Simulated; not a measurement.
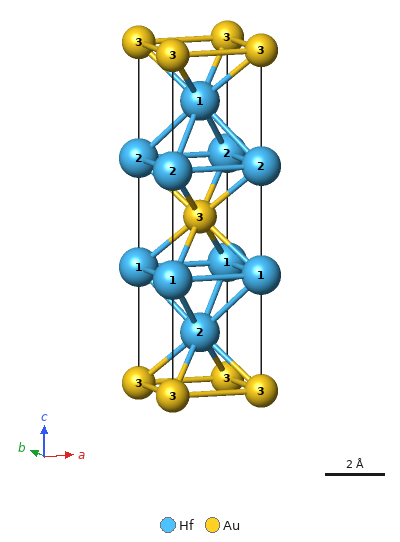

Fig. 1: The structure (ball-and-stick view of the cell 2 times as large as that of the calculation, set on its symmetry axes, seen slightly off an axis; atoms are numbered from 1 in the order of the input). An atom can appear more than once, as a periodic image.

**Run report: Hf2Au, single-point calculation**

- system: Hf2Au (3 atoms in the cell)
- method: DFT, PBEsol, all-electron PAW with datasets made for the crystal, scalar-relativistic

The structure derives from an entry of the Crystallography Open Database. It belongs to a series of runs on one base structure; here: zz strain of +1 %, crystal datasets.

## The input
```yaml
crystal:
  lattice:
    - [-1.61545, 1.61545, 5.8608785]
    - [1.61545, -1.61545, 5.8608785]
    - [1.61545, 1.61545, -5.8608785]
  atoms:
    - { symbol: Hf, position: [0.34, 0.34, 0.0] }
    - { symbol: Hf, position: [0.66, 0.66, 0.0] }
    - { symbol: Au, position: [0.0, 0.0, 0.0] }
kpoints:
  mp_grid: { grid: [14, 14, 14] }
scf:
  occupations: { method: fermi_dirac, width: 0.05 }
hamiltonian:
  xc: pbesol
  pseudopotentials: { kind: all_electron, datasets: crystal }
output:
  forces: true
  stress: true
  eigenvalues: true
  efg: { contact_densities: true }
```

Hardware: 1 thread of Arm Neoverse V2, 112 GiB of memory available, shared host.

Launched with:
```bash
dft run input.yaml --threads 1 --pin off --max-ram 4096MiB --backend cpu --events-out ev --progress --plain --runs-dir out
```

## The program's output
```
basis.fft_grid_basis auto: the FFT boxes are laid along the combinations [[1, 0, 1], [0, 1, 1], [0, 0, 1]] of the cell's own vectors, 3.231, 3.231 and 6.290 Å long. The dense box has 24×24×45 points. Along the cell's own vectors, as sized, it would have 45×45×45, 3.52 times as many. Of the 16 symmetry operations that the crystal satisfies within crystal.symmetry.tolerance (time reversal apart; of a slab, those that keep its plane) the dense box along the cell's own vectors carries 16, and the one as laid loses 12 of those. basis.fft_grid_basis: typed keeps the cell's own vectors: state it where this run's energies or levels are differenced outside the engine with another run's, or held beside a run that keeps those vectors.
hamiltonian.pseudopotentials.datasets: crystal makes datasets for this crystal and solves the spheres of its atoms anew in each pass: cutoff 400.0 eV, the density's 1600.0 eV; recipe c01e1887e7d0.33, for an error of 0.50 meV an atom under PBE, 1.5 meV for the cell; an energy difference from a run of another recipe may be off by several times the error for the cell, under r2SCAN by more, where some 0.1 meV an atom stays at smaller errors; Hf in spheres of 1.376 Å, 26 of its electrons in bands; Au in spheres of 1.376 Å, 11 of its electrons in bands, 8 on its site; only band paths and densities of states list, in semicore columns, the levels of the semicore shells that are solved separately: 5s of Au, 5p of Au
band count auto-derived: 41 (N_el = 63.0; filled up to band 32; 38 by the electrons, moments and atoms)
Hf, Au: output.efg is read without spin–orbit coupling, which moves field gradients at and beside such atoms by some per cent and up to a factor of two; PAW files take it under magnetization.noncollinear and magnetization.spin_orbit
Engine: dft, aarch64-unknown-linux-gnu
Pseudopotentials: kind: all_electron
Pseudopotential: Hf, paw, valence charge 26, recommended cutoff 400 eV (normal), crystal/all_electron/pbesol/scalar/gaussian/Hf, Koelling and Harmon's equation, gaussian nucleus
Pseudopotential: Au, paw, valence charge 19, recommended cutoff 400 eV (normal), crystal/all_electron/pbesol/scalar/gaussian/Au, Koelling and Harmon's equation, gaussian nucleus
Functional definition: PBEsol
  exchange = pbesol_x
  correlation = pbesol_c
Error: memory limit exceeded: the `scf loop` phase needs 5.22 GiB against the run's memory maximum of 4.00 GiB; largest carriers: site augmentations 4.46 GiB, unmodelled-tail allowance 0.28 GiB, ion tables 0.23 GiB, wavefunctions 0.17 GiB, density mixer 0.03 GiB; this run sums exchange and correlation above basis.xc_grid: 1 (its plan line states the level, which a resume's fixed deck keeps): xc box scratch, where this phase holds it, is freed by typing basis.xc_grid: 1 where that is served, the dense box, on which forces and the stress change with where the atoms sit on the grid; above 1 it holds sets of fields, each of the dense FFT grid's size, one where xc_sum_sets_ram_shed is told, and more where that grid is small for the threads, which a lower --threads can ease, or where more sets divide its points along the first axis more evenly among the threads; basis.xc_grid: 2 can take less where it holds more than four sets; beside a kernel that the sum folds it holds no such fields, which stand under nonlocal-correlation fold; on files that bring a core charge a lower level frees more under converged xc re-evaluation or converged xc re-evaluation excess, where this phase holds it, and far more under ion tables or, behind the SCF, source scf tables, which hold that charge on the exchange–correlation grid, the cube of the level in points for each point of the dense grid (where the key is left out runs that use forces, runs that use the stress, dielectric runs by a finite field, finite-displacement phonons, runs of phonons.displacement_patterns under a GGA or a meta-GGA, phonons by method: dfpt, dielectric runs by the response, runs on support functions, runs on PAW files under a meta-GGA or a hybrid on one, runs at kind: all_electron or under a hybrid on a GGA, runs under a text's formulas of a gradient, and runs on PAW files that evaluate rPW86 or Becke's exchange or LYP's correlation can take a finer level, which can go by the root key accuracy; a number is taken as typed; a frozen pass over a finer state takes that state's level too); a lower level also moves a phonon response's frequencies, a U that a linear-response series measures and a field's Born charges, by the response (dielectric, § Limitations, in the input reference) or by a finite field; with basis.ecutrho_ratio left out a phonons.method: dfpt run under a GGA can take a denser grid at level 1, and more memory; under checkpoint.post_process_only, output.atomic_orbital_hamiltonian's pass stands at its saved state's level: that level is lowered only in the run that saves the state, and a lower --threads takes less chiefly on a dense grid that is small for the threads; these 41 bands are the automatic count; the count by the electrons, moments and atoms is 38; an scf.n_extra_bands on which a cell solves 38 bands in all can need less memory (or more, where it leaves more of the atoms' orbitals to be made) and can leave out the levels over it with their charge, which can shift the free energy and, with no warning, what is differenced from one; wavefunction blocks cannot be spilled: a run that solves its atoms' spheres anew in each pass reads every wavefunction block at once
with nothing else changed it takes a maximum of at least 5.23 GiB, with nothing to spare, and 5.75 GiB leaves up to a tenth: --max-ram 5.75GiB where that set the maximum, else more of the term that did, and with no share typed, where 5.75 GiB is over 0.88 of the host's memory or its container's limit, a share of 0.88 or more that holds the maximum too (--max-ram-frac F), where one does; The budget is ten elevenths of this run's memory maximum, which was set by `override`, `--max-ram`. Only more of that lifts it, as far as the next of its terms, where there is one: `probe`, the memory found free on the host or within its container's limit (plus what this process already holds); `hard-limit-fraction`, `--max-ram-frac`'s share of the host's memory or its container's limit, at most the whole. Or run on fewer --threads (every phase holds memory for each worker), or reduce the deck (k-points, bands, cutoff, basis.xc_grid; a resume cannot: its deck is fixed); --dry-run prints the memory plan (there is none under scf.eigensolver.kind: dense, nor of a phonons: deck that is refused for the q-mesh of its integrals; under relax.cell it leaves out what runs after the relaxation; the manual's page Python interface lists what else it leaves out, under The engine at run.memory_plan())
```

## What the run reported

| quantity | value |
| --- | --- |
| outcome | refused by the program |
| space group (tolerance 0.01 Å) | I4/mmm (139) |

The program refused the input: “memory limit exceeded: the `scf loop` phase needs 5.22 GiB against the run's memory maximum of 4.00 GiB; largest carriers: site augmentations 4.46 GiB, unmodelled-tail allowance 0.28 GiB, ion tables 0.23 GiB, wavefunctions 0.17 GiB, density mixer 0.03 GiB …”

Cost: the run behind this (3 atoms in its input) lasted 0.84 s of wall time on one thread of Arm Neoverse V2. The machine was shared, and the program was a development build.
